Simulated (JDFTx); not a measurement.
**Geometry relaxation of Ga (part 2 of 3)**

Continued. System: Ga (2 atoms in the cell). Method: Kohn-Sham DFT of a periodic cell, SCAN, SG15-PBE-1.2, no spin polarisation (JDFTx 1.7.0 (patched build)); cutoff 1088.45 eV, 2×2×2 k-mesh, fermi-dirac of 0.05 eV. The structure derives from an entry of the Crystallography Open Database. The settings are looser than a standard set-up, so the numbers are not reference values.

Geometry of the input (Å; fractional positions):
```
1.4500  -4.0650  0.0000
1.4500  4.0650  0.0000
0.0000  0.0000  3.1700
Ga 0.1330  0.8670  0.7500
Ga 0.8670  0.1330  0.2500
```

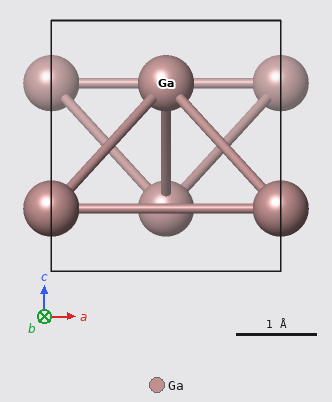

**Figure 1.** The structure as given in the input (ball-and-stick view of the cell 2 times as large as that of the calculation, set on its symmetry axes, along the b axis). An atom can appear more than once, as a periodic image.

### What the program printed, continued
```
-------- Electronic minimization -----------
Will mix electronic and kinetic density at each iteration.
	FillingsUpdate:  mu: +0.337419780  nElectrons: 26.000000
	FillingsUpdate:  mu: +0.345381028  nElectrons: 26.000000
SCF: Cycle:  0   F: -130.084676030628543   dF: -6.163e-01   |Residual|: 2.312e+00   |deigs|: 3.429e-02
	FillingsUpdate:  mu: +0.345459542  nElectrons: 26.000000
SCF: Cycle:  1   F: -130.300125596051231   dF: -2.154e-01   |Residual|: 7.770e-01   |deigs|: 1.322e-02
	FillingsUpdate:  mu: +0.347895297  nElectrons: 26.000000
[... 15 further cycles ...]
SCF: Cycle: 17   F: -130.312381793937192   dF: -6.224e-10   |Residual|: 2.949e-05   |deigs|: 1.463e-06
	FillingsUpdate:  mu: +0.340377745  nElectrons: 26.000000
SCF: Cycle: 18   F: -130.312381794164281   dF: -2.271e-10   |Residual|: 1.912e-05   |deigs|: 6.227e-06
SCF: Converged (|Delta E|<1.000000e-09 for 2 iters).

Setting wave functions to eigenvectors of Hamiltonian
LatticeMinimize: 	Wolfe criterion not satisfied: alpha: 3  (E-E0)/|gdotd0|: -3.33568  gdotd/gdotd0: 1.23151 (taking cubic step)

-------- Electronic minimization -----------
Will mix electronic and kinetic density at each iteration.
	FillingsUpdate:  mu: +0.340377745  nElectrons: 26.000000
	FillingsUpdate:  mu: +0.381626323  nElectrons: 26.000000
SCF: Cycle:  0   F: -129.525786286925580   dF: -2.542e+00   |Residual|: 4.640e+00   |deigs|: 1.314e-01
	FillingsUpdate:  mu: +0.359179963  nElectrons: 26.000000
SCF: Cycle:  1   F: -130.266174472497028   dF: -7.404e-01   |Residual|: 1.560e+00   |deigs|: 2.711e-02
	FillingsUpdate:  mu: +0.356068223  nElectrons: 26.000000
[... 15 further cycles ...]
SCF: Cycle: 17   F: -130.318716609821763   dF: -2.593e-10   |Residual|: 3.697e-05   |deigs|: 2.506e-06
	FillingsUpdate:  mu: +0.347535038  nElectrons: 26.000000
SCF: Cycle: 18   F: -130.318716609868432   dF: -4.667e-11   |Residual|: 4.365e-06   |deigs|: 1.164e-06
SCF: Converged (|Delta E|<1.000000e-09 for 2 iters).

Setting wave functions to eigenvectors of Hamiltonian
LatticeMinimize: 	Wolfe criterion not satisfied: alpha: 7  (E-E0)/|gdotd0|: -8.22324  gdotd/gdotd0: 1.13662 (taking cubic step)

-------- Electronic minimization -----------
Will mix electronic and kinetic density at each iteration.
	FillingsUpdate:  mu: +0.347535038  nElectrons: 26.000000
	FillingsUpdate:  mu: +0.442650542  nElectrons: 26.000000
SCF: Cycle:  0   F: -128.539359396856128   dF: -6.930e+00   |Residual|: 7.603e+00   |deigs|: 3.174e-01
	FillingsUpdate:  mu: +0.390692424  nElectrons: 26.000000
SCF: Cycle:  1   F: -130.176494679973672   dF: -1.637e+00   |Residual|: 2.631e+00   |deigs|: 4.649e-02
	FillingsUpdate:  mu: +0.379332155  nElectrons: 26.000000
[... 14 further cycles ...]
SCF: Cycle: 16   F: -130.326168148531423   dF: -8.440e-10   |Residual|: 3.313e-05   |deigs|: 2.278e-06
	FillingsUpdate:  mu: +0.365443646  nElectrons: 26.000000
SCF: Cycle: 17   F: -130.326168148878367   dF: -3.469e-10   |Residual|: 1.996e-05   |deigs|: 9.254e-07
SCF: Converged (|Delta E|<1.000000e-09 for 2 iters).

Setting wave functions to eigenvectors of Hamiltonian
# Lattice vectors:
R =
[      2.80954      2.80954            0  ]
[      -7.3946       7.3946            0  ]
[            0            0      5.83451  ]
unit cell volume = 242.429

# Strain tensor in Cartesian coordinates:
[    0.0253407            0            0  ]
[            0   -0.0373793            0  ]
[            0            0   -0.0260292  ]

# Stress tensor in Cartesian coordinates [Eh/a0^3]:
[ -0.000396331            0            0  ]
[            0  0.000810145            0  ]
[            0            0 -4.87784e-06  ]

# Ionic positions in lattice coordinates:
ion Ga   0.149686689091416   0.850313310908584   0.750000000000000 1
ion Ga   0.850313310908584   0.149686689091416   0.250000000000000 1

# Forces in Cartesian coordinates:
force Ga   0.000000000000001  -0.000925020618958   0.000000000000000 1
force Ga   0.000000000000001   0.000925020618958   0.000000000000000 1

# Energy components:
   Eewald =      -96.6814236249470440
       EH =       38.8050952890416880
     Eloc =      -90.7324533843318761
      Enl =      -84.6926736902252060
      Exc =      -16.9931916869860800
       KE =      119.9684858007086348
-------------------------------------
     Etot =     -130.3261612967398833
       TS =        0.0000068521384851
-------------------------------------
        F =     -130.3261681488783665

LatticeMinimize: Iter:   1  F: -130.326168148878367  |grad|_K:  3.463e-02  alpha:  1.355e+01  linmin: -1.300e-01

-------- Electronic minimization -----------
Will mix electronic and kinetic density at each iteration.
	FillingsUpdate:  mu: +0.365443646  nElectrons: 26.000000
	FillingsUpdate:  mu: +0.414148391  nElectrons: 26.000000
SCF: Cycle:  0   F: -130.250007430307477   dF: -9.228e-01   |Residual|: 2.595e+00   |deigs|: 3.800e-02
	FillingsUpdate:  mu: +0.411520674  nElectrons: 26.000000
SCF: Cycle:  1   F: -130.327806948479520   dF: -7.780e-02   |Residual|: 1.139e+00   |deigs|: 1.628e-02
	FillingsUpdate:  mu: +0.411167793  nElectrons: 26.000000
[... 12 further cycles ...]
SCF: Cycle: 14   F: -130.334697852340980   dF: -7.835e-10   |Residual|: 1.025e-05   |deigs|: 2.043e-06
	FillingsUpdate:  mu: +0.407138241  nElectrons: 26.000000
SCF: Cycle: 15   F: -130.334697852660895   dF: -3.199e-10   |Residual|: 6.285e-06   |deigs|: 7.767e-07
SCF: Converged (|Delta E|<1.000000e-09 for 2 iters).

Setting wave functions to eigenvectors of Hamiltonian
# Lattice vectors:
R =
[      2.87098      2.87098            0  ]
[     -7.07275      7.07275            0  ]
[            0            0      5.82262  ]
unit cell volume = 236.465

# Strain tensor in Cartesian coordinates:
[    0.0477627            0            0  ]
[            0   -0.0792773            0  ]
[            0            0    -0.028014  ]

# Stress tensor in Cartesian coordinates [Eh/a0^3]:
[ -0.000214948            0            0  ]
[            0  0.000516962            0  ]
[            0            0 -1.47034e-05  ]

# Ionic positions in lattice coordinates:
ion Ga   0.151685189713988   0.848314810286013   0.750000000000000 1
ion Ga   0.848314810286012   0.151685189713988   0.250000000000000 1

# Forces in Cartesian coordinates:
force Ga  -0.000000000000001   0.005389848139870  -0.000000000000000 1
force Ga  -0.000000000000000  -0.005389848139870   0.000000000000000 1

# Energy components:
   Eewald =      -97.3804816338402048
       EH =       38.4164036043770309
     Eloc =      -89.6571865231286012
      Enl =      -84.6620893758942401
      Exc =      -17.0079650775393887
       KE =      119.9566213301045252
-------------------------------------
     Etot =     -130.3346976759208644
       TS =        0.0000001767400381
-------------------------------------
        F =     -130.3346978526608950

LatticeMinimize: Iter:   2  F: -130.334697852660895  |grad|_K:  2.230e-02  alpha:  1.000e+00  linmin: -7.168e-01

-------- Electronic minimization -----------
Will mix electronic and kinetic density at each iteration.
	FillingsUpdate:  mu: +0.407138241  nElectrons: 26.000000
	FillingsUpdate:  mu: +0.425420504  nElectrons: 26.000000
SCF: Cycle:  0   F: -129.517792014256685   dF: -3.275e+00   |Residual|: 5.230e+00   |deigs|: 1.550e-01
	FillingsUpdate:  mu: +0.438174210  nElectrons: 26.000000
SCF: Cycle:  1   F: -130.284776288988468   dF: -7.670e-01   |Residual|: 1.772e+00   |deigs|: 2.643e-02
	FillingsUpdate:  mu: +0.441730020  nElectrons: 26.000000
[... 13 further cycles ...]
SCF: Cycle: 15   F: -130.338513748105470   dF: -7.252e-10   |Residual|: 2.981e-05   |deigs|: 9.115e-07
	FillingsUpdate:  mu: +0.437816032  nElectrons: 26.000000
SCF: Cycle: 16   F: -130.338513748337078   dF: -2.316e-10   |Residual|: 5.309e-06   |deigs|: 1.553e-06
SCF: Converged (|Delta E|<1.000000e-09 for 2 iters).

Setting wave functions to eigenvectors of Hamiltonian
# Lattice vectors:
R =
[      2.90932      2.90932            0  ]
[     -6.83035      6.83035            0  ]
[            0            0      5.82349  ]
unit cell volume = 231.445

# Strain tensor in Cartesian coordinates:
[     0.061754            0            0  ]
[            0    -0.110832            0  ]
[            0            0   -0.0278672  ]

# Stress tensor in Cartesian coordinates [Eh/a0^3]:
[ -3.47462e-05            0            0  ]
[            0  0.000307015            0  ]
[            0            0  7.22138e-06  ]

# Ionic positions in lattice coordinates:
ion Ga   0.145963325968603   0.854036674031397   0.750000000000000 1
ion Ga   0.854036674031397   0.145963325968603   0.250000000000000 1

# Forces in Cartesian coordinates:
force Ga  -0.000000000000000  -0.006043655495721   0.000000000000000 1
force Ga   0.000000000000000   0.006043655495721   0.000000000000000 1

# Energy components:
   Eewald =      -98.3830263672464156
       EH =       37.7018576015259370
     Eloc =      -87.9448327456592267
      Enl =      -84.6525174389713584
      Exc =      -17.0152154215795548
       KE =      119.9552206247353610
-------------------------------------
     Etot =     -130.3385137471952362
       TS =        0.0000000011418314
-------------------------------------
        F =     -130.3385137483370784

LatticeMinimize: Iter:   3  F: -130.338513748337078  |grad|_K:  1.419e-02  alpha:  1.000e+00  linmin: -1.806e-01

-------- Electronic minimization -----------
Will mix electronic and kinetic density at each iteration.
	FillingsUpdate:  mu: +0.437816032  nElectrons: 26.000000
	FillingsUpdate:  mu: +0.485297720  nElectrons: 26.000000
SCF: Cycle:  0   F: -130.096376855309245   dF: -1.594e+00   |Residual|: 3.567e+00   |deigs|: 7.021e-02
	FillingsUpdate:  mu: +0.480814891  nElectrons: 26.000000
SCF: Cycle:  1   F: -130.322810733665335   dF: -2.264e-01   |Residual|: 1.362e+00   |deigs|: 1.869e-02
	FillingsUpdate:  mu: +0.478962048  nElectrons: 26.000000
[... 13 further cycles ...]
SCF: Cycle: 15   F: -130.340080078026034   dF: -4.306e-10   |Residual|: 2.949e-05   |deigs|: 3.245e-06
	FillingsUpdate:  mu: +0.472613042  nElectrons: 26.000000
SCF: Cycle: 16   F: -130.340080078181103   dF: -1.551e-10   |Residual|: 1.761e-05   |deigs|: 5.393e-07
SCF: Converged (|Delta E|<1.000000e-09 for 2 iters).

Setting wave functions to eigenvectors of Hamiltonian
# Lattice vectors:
R =
[      2.94192      2.94192            0  ]
[     -6.58617      6.58617            0  ]
[            0            0      5.80949  ]
unit cell volume = 225.129

# Strain tensor in Cartesian coordinates:
[     0.073652            0            0  ]
[            0    -0.142619            0  ]
[            0            0   -0.0302049  ]

# Stress tensor in Cartesian coordinates [Eh/a0^3]:
[  1.62399e-05            0            0  ]
[            0  6.11557e-06            0  ]
[            0            0  -3.9749e-05  ]

# Ionic positions in lattice coordinates:
ion Ga   0.149739050073441   0.850260949926560   0.750000000000000 1
ion Ga   0.850260949926560   0.149739050073441   0.250000000000000 1

# Forces in Cartesian coordinates:
force Ga  -0.000000000000000   0.001957962715992   0.000000000000000 1
force Ga   0.000000000000000  -0.001957962715992  -0.000000000000000 1

# Energy components:
   Eewald =      -99.1000310824714603
       EH =       37.3546945572414657
     Eloc =      -86.8980157921473619
      Enl =      -84.6095423656948782
      Exc =      -17.0332738403743846
       KE =      119.9460884489350292
-------------------------------------
     Etot =     -130.3400800745115760
       TS =        0.0000000036695127
-------------------------------------
        F =     -130.3400800781811029

LatticeMinimize: Iter:   4  F: -130.340080078181103  |grad|_K:  3.171e-03  alpha:  1.000e+00  linmin:  2.585e-01

-------- Electronic minimization -----------
Will mix electronic and kinetic density at each iteration.
	FillingsUpdate:  mu: +0.472613042  nElectrons: 26.000000
	FillingsUpdate:  mu: +0.468191025  nElectrons: 26.000000
SCF: Cycle:  0   F: -130.324786732069612   dF: -7.791e-02   |Residual|: 7.473e-01   |deigs|: 3.738e-03
	FillingsUpdate:  mu: +0.469781549  nElectrons: 26.000000
SCF: Cycle:  1   F: -130.338523772681384   dF: -1.374e-02   |Residual|: 2.720e-01   |deigs|: 4.146e-03
	FillingsUpdate:  mu: +0.469996819  nElectrons: 26.000000
[... 11 further cycles ...]
SCF: Cycle: 13   F: -130.340116876897412   dF: -6.226e-10   |Residual|: 3.213e-05   |deigs|: 5.953e-06
	FillingsUpdate:  mu: +0.470171923  nElectrons: 26.000000
SCF: Cycle: 14   F: -130.340116877164149   dF: -2.667e-10   |Residual|: 1.633e-05   |deigs|: 5.093e-07
SCF: Converged (|Delta E|<1.000000e-09 for 2 iters).

Setting wave functions to eigenvectors of Hamiltonian
# Lattice vectors:
R =
[      2.93233      2.93233            0  ]
[     -6.59968      6.59968            0  ]
[            0            0      5.82671  ]
unit cell volume = 225.522

# Strain tensor in Cartesian coordinates:
[    0.0701523            0            0  ]
[            0    -0.140861            0  ]
[            0            0   -0.0273301  ]

# Stress tensor in Cartesian coordinates [Eh/a0^3]:
[  3.75002e-06            0            0  ]
[            0  2.68993e-05            0  ]
[            0            0 -7.59473e-06  ]

# Ionic positions in lattice coordinates:
ion Ga   0.148812651466087   0.851187348533913   0.750000000000000 1
ion Ga   0.851187348533913   0.148812651466087   0.250000000000000 1

# Forces in Cartesian coordinates:
force Ga   0.000000000000000  -0.000185563956702   0.000000000000000 1
force Ga   0.000000000000000   0.000185563956702   0.000000000000000 1

# Energy components:
   Eewald =      -99.0985444447858583
       EH =       37.3329520054433814
     Eloc =      -86.8756225873696337
      Enl =      -84.6146706278905469
      Exc =      -17.0313609075591437
       KE =      119.9471296880822138
-------------------------------------
     Etot =     -130.3401168740795697
       TS =        0.0000000030845921
-------------------------------------
        F =     -130.3401168771641494

LatticeMinimize: Iter:   5  F: -130.340116877164149  |grad|_K:  1.040e-03  alpha:  1.000e+00  linmin:  8.004e-02

-------- Electronic minimization -----------
Will mix electronic and kinetic density at each iteration.
	FillingsUpdate:  mu: +0.470171923  nElectrons: 26.000000
	FillingsUpdate:  mu: +0.471700285  nElectrons: 26.000000
SCF: Cycle:  0   F: -130.340053120054336   dF: -7.441e-04   |Residual|: 8.267e-02   |deigs|: 3.200e-05
	FillingsUpdate:  mu: +0.471509894  nElectrons: 26.000000
SCF: Cycle:  1   F: -130.340112954625511   dF: -5.983e-05   |Residual|: 3.933e-02   |deigs|: 7.410e-04
	FillingsUpdate:  mu: +0.471500026  nElectrons: 26.000000
[... 8 further cycles ...]
SCF: Cycle: 10   F: -130.340124329760215   dF: -5.639e-10   |Residual|: 1.510e-05   |deigs|: 1.588e-06
	FillingsUpdate:  mu: +0.471574308  nElectrons: 26.000000
SCF: Cycle: 11   F: -130.340124329910282   dF: -1.501e-10   |Residual|: 1.004e-05   |deigs|: 4.285e-07
SCF: Converged (|Delta E|<1.000000e-09 for 2 iters).

Setting wave functions to eigenvectors of Hamiltonian
# Lattice vectors:
R =
[      2.93228      2.93228            0  ]
[     -6.59019      6.59019            0  ]
[            0            0      5.82855  ]
unit cell volume = 225.265

# Strain tensor in Cartesian coordinates:
[    0.0701337            0            0  ]
[            0    -0.142097            0  ]
[            0            0    -0.027024  ]

# Stress tensor in Cartesian coordinates [Eh/a0^3]:
[  3.37398e-06            0            0  ]
[            0  1.48618e-05            0  ]
[            0            0 -5.49136e-06  ]

# Ionic positions in lattice coordinates:
ion Ga   0.148875922603944   0.851124077396056   0.750000000000000 1
ion Ga   0.851124077396056   0.148875922603945   0.250000000000000 1

# Forces in Cartesian coordinates:
force Ga  -0.000000000000000  -0.000008994171379   0.000000000000000 1
force Ga  -0.000000000000000   0.000008994171379   0.000000000000000 1
```

Cost: a run of the SCAN cell relaxation behind this (2 atoms in its input) took 6.4 min of wall time on one thread of Intel Xeon 6975P-C (Granite Rapids). Command: `jdftx -c 1 -i Ga.in -o Ga.out`. The host was shared with other jobs.
